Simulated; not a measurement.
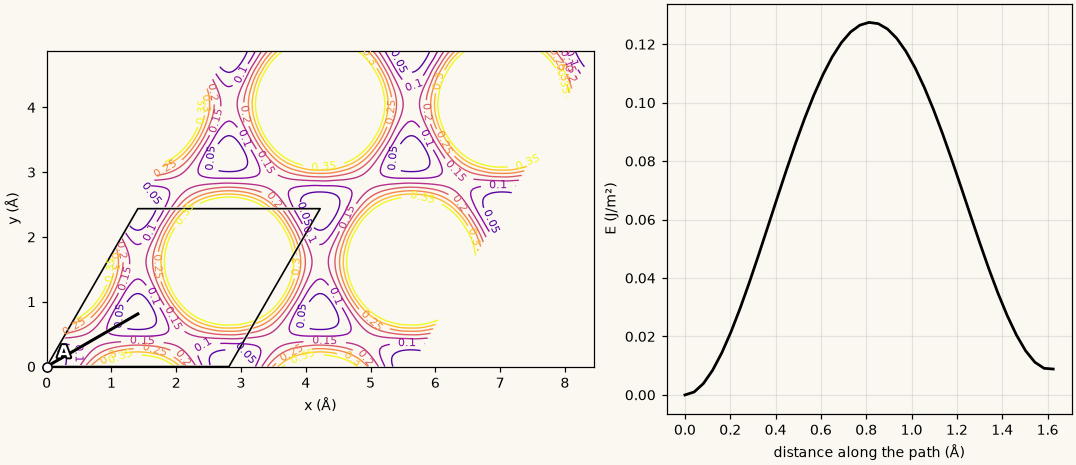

Al (P6_3/mmc, No. 194; 8 atoms in the cell). Gamma surface: rigid slide across a plane, one fault a cell; the plane is (0 0 1) of the conventional cell. Places are given modulo a cell vector. The map is drawn in real space over the plane of the slide. Nothing is relaxed (rigid halves, spacing across the cut fixed). The grid has 12 × 12 points; 31 points were computed and 113 follow by symmetry. Energies: J/m², counted from the lowest grid point. All numbers below come from DFT PBE+D3(BJ), scalar-relativistic, plane waves, PAW. Settings: cutoff 420 eV, k-mesh 16×16×2 in the order of the run's cell vectors, gaussian smearing 0.15 eV, no spin polarisation.

The picture shows contour lines labelled in J/m² (none above 0.35), a line along the lowest path, the outline of one cell of the 2 × 2 shown, the energy along the path at the right, the start A. Between grid points the surface is interpolated.

Q: Describe the path and its barrier.

A: The easiest path leads from the well at (0/12, 0/12) of the cell vectors to the well at (4/12, 4/12) of the cell vectors, about 0.0089 J/m² higher. Its highest point lies about 0.13 J/m² above the bottom of the first well on the interpolated surface, at (2/12, 2/12) of the cell vectors. The start is the relaxed structure and all else is held, so a fully relaxed path at this level can only be lower.

PAW datasets: the set soft_1.

The run behind this (8 atoms in its input) took 23 min of wall time on 2 threads of Arm Neoverse N1. Launch command: `dft run input.yaml --threads 2 --pin off --max-ram 4096MiB --backend cpu --events-out ev --progress --plain --runs-dir out`. The host was shared, so the time is rough. The program was a development build.
